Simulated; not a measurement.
Band-structure calculation of HgSe (part 1 of 2)

The run: band-structure calculation of HgSe (P3₂21, 6 atoms in the cell). Method and program: DFT, r2SCANh, plane waves, PAW, no spin polarisation.

The structure derives from a Materials Project entry. The geometry comes from this level: r2scan-rvv10. Figures and captions count atoms from 1; the log counts them from 0 in places.

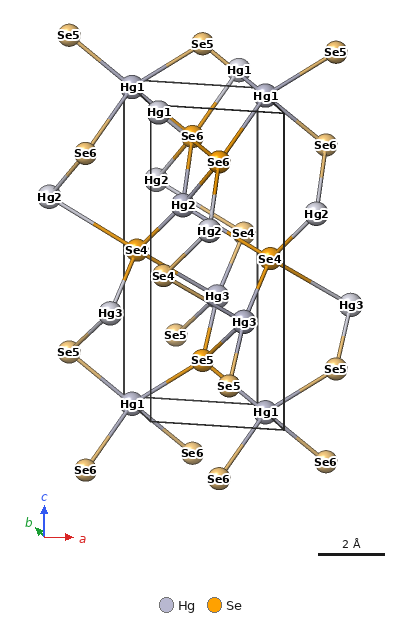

Figure 1. The structure as given in the input (ball-and-stick view of the cell of the calculation, set on other vectors, seen slightly off an axis; neighbours outside the cell are drawn fainter; atoms are numbered from 1 in the order of the input). An atom can appear more than once, as a periodic image.

The input
```yaml
crystal:
  lattice:
    - [3.7237614091, -2.1499193705, 0.0013338738]
    - [3.7237614091, 2.1499193705, 0.0013338738]
    - [-0.00355818, 0.0, 9.8056429065]
  atoms:
    - { symbol: Hg, position: [0.3016483051, 0.6983516949, 0.0] }
    - { symbol: Hg, position: [-0.0001703857, 0.3019863084, 0.6666672803] }
    - { symbol: Hg, position: [0.6980136916, 1.0001703857, 0.3333327197] }
    - { symbol: Se, position: [0.4864272005, 0.5135727995, 0.5] }
    - { symbol: Se, position: [0.9998315771, 0.4867658786, 0.1666663669] }
    - { symbol: Se, position: [0.5132341214, 0.0001684229, 0.8333336331] }
kpoints:
  mp_grid: { grid: [6, 6, 2] }
  band_path:
    path:
      - [0.0, 0.0, 0.0]
      - [0.4999996005, 0.4999990678, -6.1416e-06]
      - [0.333333067, 0.666666134, -6.1416e-06]
      - [0.0, 0.0, 0.5]
      - [0.4999996005, 0.4999990678, 0.4999938584]
      - [0.333333067, 0.666666134, 0.4999938584]
      - [-0.052083, -0.052083, 0.395833]
    npoints: 1
hamiltonian:
  xc: r2scanh
scf:
  occupations: { method: fixed }
  n_extra_bands: 5
output:
  forces: true
  stress: true
  eigenvalues: true
```

Run on 4 threads of Intel Xeon (Granite Rapids), 32 GiB of memory available, shared host.

Command:
```bash
dft run input.yaml --threads 4 --pin off --max-ram 5529MiB --backend cpu --events-out ev --progress --plain --runs-dir out
```

The program's output
```
Warning: the atoms were moved onto the symmetric positions of the space group found under crystal.symmetry.tolerance 1.0e-5 (fractional; no operation is sought that the atoms, as they stand in a round, miss by more than twice it, and no atom is moved by as much as it), and the run uses the moved positions. Before a round's move an operation carried an atom to 1.47e-5 Å from where it should land, the largest such distance. Atom 1 (counting from 0) moved farthest, by 7.51e-6 Å; the longest move in fractions of the cell, of whichever atom, is 0.13 of the tolerance, in 1 round. To run the atoms as typed, lower crystal.symmetry.tolerance until the operations that they miss are no longer found, or set crystal.symmetry.detect: false (a key that needs symmetry detection or time reversal refuses this as the deck is read). The positions used, in the order of the run's atom list: position: [0.30164759706666666, 0.6983524029333333, 0.0]; position: [-0.00016924833333327078, 0.3019860937333333, 0.6666666666666666]; position: [0.6980139062666667, 1.0001692483333333, 0.3333333333333333]; position: [0.4864275966, 0.5135724034, 0.5]; position: [0.9998307516666667, 0.4867660932666667, 0.16666666666666669]; position: [0.5132339067333334, 0.00016924833333335283, 0.8333333333333334]; The lattice was moved too: crystal.lattice misses the space group found at crystal.symmetry.tolerance 1.0e-5 in a digit that the deck types, which is why this is a warning: making the lattice exact moves one of its numbers by a whole unit of that number's last typed decimal, or more. The operation that it misses by the most changes a squared length by the fraction 8.88e-6. The run uses the lattice that is a stretch of the typed one, with no rotation, onto the one that keeps every operation to a double's rounding (on a very oblique basis the stretch itself rounds by more); the deck's lattice vector that moved farthest moved by 2.29e-5 Å. To run the lattice as typed, set crystal.symmetry.tolerance under 8.88e-6, the least fraction by which an operation that the lattice misses changes a squared length (the same key also sets how far an atom may lie from its image, so lowering it can lose operations that the atoms keep only within it), or set crystal.symmetry.detect: false, as for the atoms. crystal.lattice made exact, in Å and degrees: [[3.7237653729215636, -2.149917080186857, 0.0013425601923343577], [3.7237653729215636, 2.149917080186857, 0.0013425601923343577], [-0.0035353102355344754, -2.317634463723286e-21, 9.805642914772095]]. Pasted over the deck's crystal.lattice, beside positions in fractional coordinates, it runs the same cell (given as lengths and angles, that cell in the form's own orientation, a rigid turn of the misfit's size from the one run here, for which a checkpoint.post_process_only pass over this run's state can be refused: where this run relaxes nothing, give such a pass this deck's own crystal.lattice, as typed; behind a relaxation, as crystal.lattice, the state's own cell, identity.cell in its checkpoint.json), and a matrix so pasted ends this notice, except on a very skew basis of the lattice, where the rounding of the pasted numbers themselves can read as a misfit: the cell is then moved again, and that move is told again. The lattice as run is in this notice's lattice.as_run_ang field (Run.prep()["deck_notices"] in Python, the deck_notice line of an events file, deck_notices of dft run --dry-run=json, or deck_notices in record.json in the deck's checkpoint.write directory).
Warning: output.stress: scf.convergence.dr2_threshold = 1e-7 eV (the SCF's general default) is looser than the 6e-10 eV advised for a printed stress (1e-10 eV for each atom of the cell: 6). What an SCF threshold leaves in a stress goes as its square root, and in the free energy as the threshold itself, and one threshold admits the most on a small cell: of the crystals measured, under no hybrid functional and no lock of the moments, on runs that ended without the residual-converged pass, on stresses that held no estimate of that error, the worst erred by over 100 MPa in a component at 1e-7 eV an atom and by under 5 at 1e-10. Set scf.convergence.dr2_threshold to 6e-10 eV or tighter. The threshold is an SCF's pass mark: one that does not reach it within its budget of iterations ends unconverged, or closes short of it on a stop that the run arms, and scf.convergence.dr2_threshold's page says what that costs each kind of run
Warning: output.stress: scf.exx.energy_threshold = 1e-6 eV is looser than the 6e-8 eV advised for a stress under a hybrid functional (1e-8 eV for each atom of the cell: 6). Every SCF of the exchange loop can meet its threshold on dr2 while the loop round them stops early: no threshold on dr2 bounds what that leaves in the stress. Set scf.exx.energy_threshold to 6e-8 eV or tighter. The threshold is the loop's pass mark: a loop that does not reach it within its budget of cycles ends unconverged, and scf.exx.energy_threshold's page has the law
scf.n_extra_bands = 5 over 54 filled bands (N_el = 108.0): the run solves 59 bands
Engine: dft, x86_64-unknown-linux-gnu
Pseudopotentials: kind: paw
Pseudopotential: Hg, paw, valence charge 20, recommended cutoff 500 eV (meta_gga), Hg.paw
Pseudopotential: Se, paw, valence charge 16, recommended cutoff 500 eV (meta_gga), Se.paw
Functional definition: r2SCANh
  parameter a = 0.1
  parameter k0 = 0.174
  parameter k1 = 0.065
  parameter a1 = 4.9479
  exchange = (1 - a)*r2scan_x(k0 = k0, k1 = k1, a1 = a1) + a*exact_x
  correlation = r2scan_c
davidson cushion auto → on  (no smearing: the cushion is to keep the highest requested band from converging to the state above it; pin scf.eigensolver.cushion to override)
Crystal: 6 atoms, lattice volume = 157.004 Å³
Basis set: ecut = 500 eV, 4025 PW (Γ), exchange–correlation on 128×128×288 points (64 copies of the dense FFT grid, shifted against one another)
Bands: 59, of which v1, the nominal top of the filled ones, is band 54 counted from 1 (53 counted from 0)
Symmetry: 6 space group operations
Space group: P3221 (ITA 154), of the structure as read, at distance tolerance 5.4e-5 Å
k-points: 14 of 72 (time reversal used)
Non-local potential: Hg, projectors of the file, l = 0: 3, l = 1: 2, l = 2: 2, l = 3: 1
Non-local potential: Se, projectors of the file, l = 0: 2, l = 1: 2, l = 2: 3, l = 3: 1
PAW form: soft (Blöchl's): semilocal exchange-correlation on the pseudo side does not see the compensation charge
PAW frozen core: Hg, regenerated for the run's functional, and the local potential with it (the file was generated under x = pbe(κ = 0.804, μ = 0.2195149727645171), c = pbe(β = 0.06672455060314922))
PAW frozen core: Se, regenerated for the run's functional, and the local potential with it (the file was generated under x = pbe(κ = 0.804, μ = 0.2195149727645171), c = pbe(β = 0.06672455060314922))
PAW one-centre angular grid: Hg, 590 points (default); XC on 160 Gauss nodes
PAW one-centre angular grid: Se, 590 points (default); XC on 160 Gauss nodes
Initial density: superposition of atomic densities (neutral atoms: chi_scale 0, normalization atom), corrected by the library's trained network
Initial wavefunctions: pseudopotential atomic-orbital guess
Functional: x = r2scan, c = r2scan; τ floored in thin density (d = 2e-4 eV/Å³), warm-up for x = 0.9 r2scan + 0.1 exact, c = r2scan; τ floored in thin density (d = 2e-4 eV/Å³)
SCF iter   1: F=—  HF=-57919.360545 eV  |F-HF|=—  |Δ(HF+E_count)|=         —  Δρ=7.28e-3  dr2=5.69e-2  dr2_τ=6.66e-2  ethr=1.77e-3  ⟨swp⟩=7.8  Hψ=3267  notcnv=0
preconditioner: auto → none  [insulator: Δε(μ)=1.071 eV  Ē_g=9.545 eV  n_scr=50 (ndim 8)  ℏωp=21.8 eV  f_vac=0.070]
iter 2 solved again at ethr=4.55e-6 eV; its pass at ethr=5.27e-5 eV (dr2=4.91e-3 eV) is discarded
SCF iter   2: F=—  HF=-57919.365360 eV  |F-HF|=—  |Δ(HF+E_count)|=   4.81e-3  Δρ=3.13e-3  dr2=5.00e-3  dr2_τ=2.35e-3  ethr=4.55e-6  ⟨swp⟩=3.0  Hψ=4269  notcnv=0
SCF iter   3: F=—  HF=-57919.366812 eV  |F-HF|=—  |Δ(HF+E_count)|=   1.45e-3  Δρ=1.24e-3  dr2=9.27e-4  dr2_τ=1.12e-4  ethr=4.55e-6  ⟨swp⟩=3.0  Hψ=1978  notcnv=0
SCF iter   4: F=-57919.367001 eV  HF=-57919.367071 eV  |F-HF|=7.01e-5  |Δ(HF+E_count)|=   2.59e-4  Δρ=2.45e-4  dr2=9.98e-5  dr2_τ=1.48e-5  ethr=8.58e-7  ⟨swp⟩=3.0  Hψ=2212  notcnv=0
SCF 1 stopped early in 4 iterations: F = -57919.367001 eV  dr2 = 9.98e-5
  greatest PAW one-centre occupation: 1.001 electrons in one spin orbital (limit 2), on the Hg atom at site 2 (counted from 0), in its partial waves of l = 0
Initial density: handed on by an earlier stage of this run
Initial wavefunctions: those handed on with the density
Functional: x = 0.9 r2scan + 0.1 exact, c = r2scan; τ floored in thin density (d = 2e-4 eV/Å³)
Frozen-core exchange: fock
SCF iter   1: F=—  HF=-57915.249617 eV  |F-HF|=—  |Δ(HF+E_count)|=         —  Δρ=2.27e-3  dr2=4.30e-3  dr2_τ=6.66e-4  ethr=9.24e-7  ⟨swp⟩=5.7  Hψ=3429  notcnv=0
preconditioner: auto → none  [insulator: Δε(μ)=1.522 eV  Ē_g=10.373 eV  n_scr=50 (ndim 8)  ℏωp=21.8 eV  f_vac=0.074]
SCF iter   2: F=—  HF=-57915.248341 eV  |F-HF|=—  |Δ(HF+E_count)|=   1.28e-3  Δρ=5.88e-4  dr2=4.00e-4  dr2_τ=1.27e-5  ethr=9.24e-7  ⟨swp⟩=3.0  Hψ=2646  notcnv=0
SCF iter   3: F=—  HF=-57915.250891 eV  |F-HF|=—  |Δ(HF+E_count)|=   2.55e-3  Δρ=2.37e-4  dr2=6.53e-5  dr2_τ=9.62e-6  ethr=2.27e-7  ⟨swp⟩=4.0  Hψ=2357  notcnv=0
SCF iter   4: F=—  HF=-57915.250894 eV  |F-HF|=—  |Δ(HF+E_count)|=   3.10e-6  Δρ=7.22e-5  dr2=9.56e-6  dr2_τ=1.26e-6  ethr=5.84e-8  ⟨swp⟩=3.0  Hψ=2077  notcnv=0
SCF iter   5: F=—  HF=-57915.250893 eV  |F-HF|=—  |Δ(HF+E_count)|=   1.09e-6  Δρ=2.19e-5  dr2=2.99e-6  dr2_τ=1.59e-7  ethr=6.78e-9  ⟨swp⟩=3.0  Hψ=2310  notcnv=0
SCF iter   6: F=—  HF=-57915.250916 eV  |F-HF|=—  |Δ(HF+E_count)|=   2.32e-5  Δρ=2.37e-5  dr2=1.07e-6  dr2_τ=4.03e-8  ethr=6.76e-10  ⟨swp⟩=4.1  Hψ=2460  notcnv=0
SCF iter   7: F=-57915.250916 eV  HF=-57915.250916 eV  |F-HF|=6.32e-9  |Δ(HF+E_count)|=   1.54e-7  Δρ=4.04e-6  dr2=6.67e-8  dr2_τ=1.37e-9  ethr=6.76e-10  ⟨swp⟩=3.0  Hψ=2045  notcnv=0
SCF 2 converged in 7 iterations: F = -57915.250916 eV  dr2 = 6.67e-8
  Residual-converged pass: ⟨swp⟩=3.0  Hψ=2220  notcnv=0  max |occ|·‖R‖ = 6.4e-6 eV (tolerance 6.7e-6 eV)  dr2=6.66e-8  dr2_τ=1.41e-9  dr2_onsite=2.21e-9  max |Δocc| = 0.0e0
  greatest PAW one-centre occupation: 1.002 electrons in one spin orbital (limit 2), on the Hg atom at site 2 (counted from 0), in its partial waves of l = 0
hybrid outer 1: dexx = +2.327e-3 eV, tail = 4.08e-6 eV
Frozen-core exchange: fock
SCF iter   1: F=—  HF=-57915.250947 eV  |F-HF|=—  |Δ(HF+E_count)|=         —  Δρ=1.02e-5  dr2=1.09e-7  dr2_τ=5.08e-8  ethr=1.89e-8  ⟨swp⟩=3.1  Hψ=1925  notcnv=0
preconditioner: auto → none  [insulator: Δε(μ)=1.534 eV  Ē_g=10.367 eV  n_scr=50 (ndim 8)  ℏωp=21.8 eV  f_vac=0.074]
SCF iter   2: F=—  HF=-57915.250947 eV  |F-HF|=—  |Δ(HF+E_count)|=   6.02e-8  Δρ=2.81e-6  dr2=7.02e-9  dr2_τ=8.13e-10  ethr=8.05e-11  ⟨swp⟩=4.0  Hψ=3040  notcnv=0
SCF iter   3: F=-57915.250947 eV  HF=-57915.250947 eV  |F-HF|=1.68e-9  |Δ(HF+E_count)|=   1.61e-8  Δρ=5.47e-7  dr2=3.71e-10  dr2_τ=3.99e-10  ethr=5.15e-12  ⟨swp⟩=4.1  Hψ=2362  notcnv=0  defer=3
SCF 3 converged in 3 iterations: F = -57915.250947 eV  dr2 = 3.71e-10
  Residual-converged pass: ⟨swp⟩=3.0  Hψ=1885  notcnv=0  max |occ|·‖R‖ = 7.6e-7 eV (tolerance 7.7e-7 eV)  dr2=3.75e-10  dr2_τ=4.04e-10  dr2_onsite=1.95e-9  max |Δocc| = 0.0e0
```

Timing: the r2SCANh single point behind this (6 atoms in its input) took 2.2 min of wall time on 4 threads of Intel Xeon 6975P-C (Granite Rapids). The machine was shared, so the time is rough. The program was a development build.
